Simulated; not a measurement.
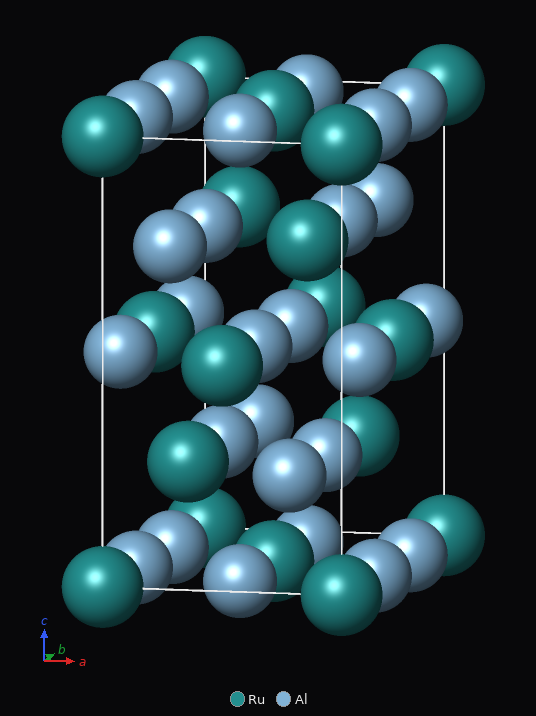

Crystal structure, spheres-only style, seen slightly off an axis. The edges of the drawn cell (a repeat of the simulation cell) are marked.

Al2Ru, a = 4.73 Å, b = 8.09 Å, c = 8.77 Å, α = 90.00°, β = 90.00°, γ = 89.01°.

Computational set-up: DFT PBEsol, scalar-relativistic, plane waves, PAW, plane-wave cutoff 420 eV, k-points about 0.17 Å⁻¹ apart, Gaussian smearing of 0.01 eV, no spin polarisation.

### Predict the gap.

A semiconductor at this level, with a gap of 0.09 eV.

### Which way would the volume go on relaxing?

The computed pressure is -3.1 GPa (stretched: it would shrink). The stress isn't hydrostatic: its largest component is 4.9 GPa in size.

The cell started as a structure listed in the Materials Project. Earlier steps of the study may have refined or changed the cell and positions. It went into a calculation with the program.

The run behind this (6 atoms in its input, 2 SCF iterations) needed 39 s (wall time) on one thread of Arm Neoverse V2, with a peak memory of 0.68 GiB. The host was shared, so the time is rough. The program was a development build.
